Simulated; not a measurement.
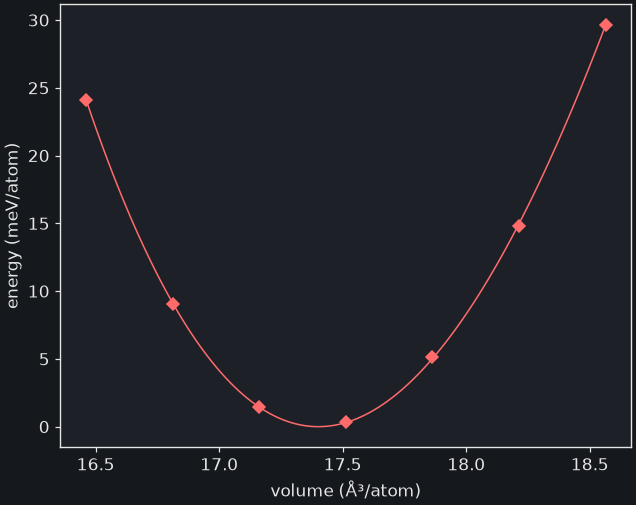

Plotted: energy against volume.

Calculation: plane-wave DFT, no spin polarisation; energies at scaled volumes of the given cell, shape and fractions fixed, counted from the fit's minimum, third-order Birch-Murnaghan fit. Level: PBE0.

For which of these solids was it computed?
A. Pt, Im-3m (No. 229)
B. InPd, Pm-3m (No. 221)
C. Ge, Cmmm (No. 65)

B, InPd: energy from 0.36 meV/atom to 29.66 meV/atom, V0 17.4 Å³/atom, B0 138 GPa. The others give: Ge, energy from 0.03 meV/atom to 46.70 meV/atom, V0 18.77 Å³/atom, B0 84 GPa; Pt, energy from 0 meV/atom to 103 meV/atom, V0 15.34 Å³/atom, B0 267 GPa.

For Ge, limits of the calculation: coarse k mesh; the atomic fractions, and in a volume scan the shape, are frozen while scaling, which makes layered, chain and framework solids too stiff.

For InPd, limits of the calculation: coarse k mesh.

For Pt, limits of the calculation: coarse k mesh; spin-orbit coupling left out, heavy elements.

Time and hardware: 3 timed runs behind this (PBE0 equation of state) took 1.8 to 8 min of wall time each, on 2 threads of AMD EPYC (Zen 3) or Intel Xeon at 2.5 GHz (Skylake/Cascade Lake). The hosts were shared, and the program was a development build.
